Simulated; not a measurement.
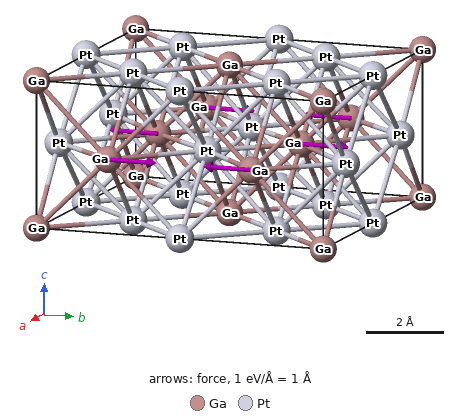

Starting geometry of a crystal of Ga₃Pt₅ (set up in Cmmm) (coarse preliminary run) with the computed forces as purple arrows. The picture is a ball-and-stick view of the conventional cell (2 times the calculation's cell), seen slightly off an axis. Lengths and directions refer to the drawn axes.

Level of theory: DFT PBE, scalar-relativistic, plane waves, PAW.

Input
```yaml
crystal:
  lattice:
    - [3.72, -4.0155, 0.0]
    - [3.72, 4.0155, 0.0]
    - [0.0, 0.0, 3.948]
  atoms:
    - { symbol: Ga, position: [0.75, 0.25, 0.5] }
    - { symbol: Ga, position: [0.25, 0.75, 0.5] }
    - { symbol: Ga, position: [0.0, 0.0, 0.0] }
    - { symbol: Pt, position: [0.0, 0.5, 0.0] }
    - { symbol: Pt, position: [0.5, 0.0, 0.0] }
    - { symbol: Pt, position: [0.5, 0.5, 0.0] }
    - { symbol: Pt, position: [0.225, 0.225, 0.5] }
    - { symbol: Pt, position: [0.775, 0.775, 0.5] }
basis:
  ecutwfc: 420
kpoints:
  mp_grid: { grid: [4, 4, 6] }
hamiltonian:
  xc: pbe
scf:
  occupations: { method: gaussian, width: 0.1 }
output:
  forces: true
  stress: true
  eigenvalues: true
relax:
  adjacent_minimum: "off"
  f_tol: 0.05
  max_steps: 80
  cell: { stress_tol: 0.5 }
```

Run as
```bash
dft run input.yaml --threads 2 --pin off --max-ram 5120MiB --backend cpu --events-out ev --progress --plain --runs-dir out
```

What follows when this structure is relaxed?

It isn't relaxed: the largest force vector, on Ga atoms, is 1.36 eV/Å. The atoms end up moving mostly along the starting forces (cosine between the two patterns 0.92). The largest moves relative to the cell, 0.29 Å, are those of Ga1 and Ga2. Ga2 goes along −b. Largest moves by element: Ga 0.29 Å, Pt 0.12 Å. The volume changes by +3.7 %, with a 7.440 → 7.560 Å (+1.6 %), b 8.031 → 8.105 Å (+0.9 %), c 3.948 → 3.993 Å (+1.1 %). Near-neighbour distances that change, for instance: Ga1–Ga3 2.816 → 3.058 Å, Ga1–Pt7 2.614 → 2.804 Å, Ga1–Pt6 2.816 → 2.646 Å, Pt6–Pt7 2.843 → 2.971 Å. The space group stays Cmmm (No. 65). After 4 accepted moves (5 points after the start) the energy has fallen by 0.491 eV per cell of the calculation. The largest force component goes from 1.4 to 0.0064 eV/Å. The pressure goes from 7.37 to −0.01 GPa. The SCF was repeated once at an unchanged geometry on a basis and grid sized afresh for the cell, which shifted the energy by 2.2 meV per cell of the calculation at most.

The PBE cell relaxation behind this (8 atoms in its input) took 60 s of wall time on 2 threads of Arm Neoverse V1. The host was shared, so the time is rough. The program was a development build.
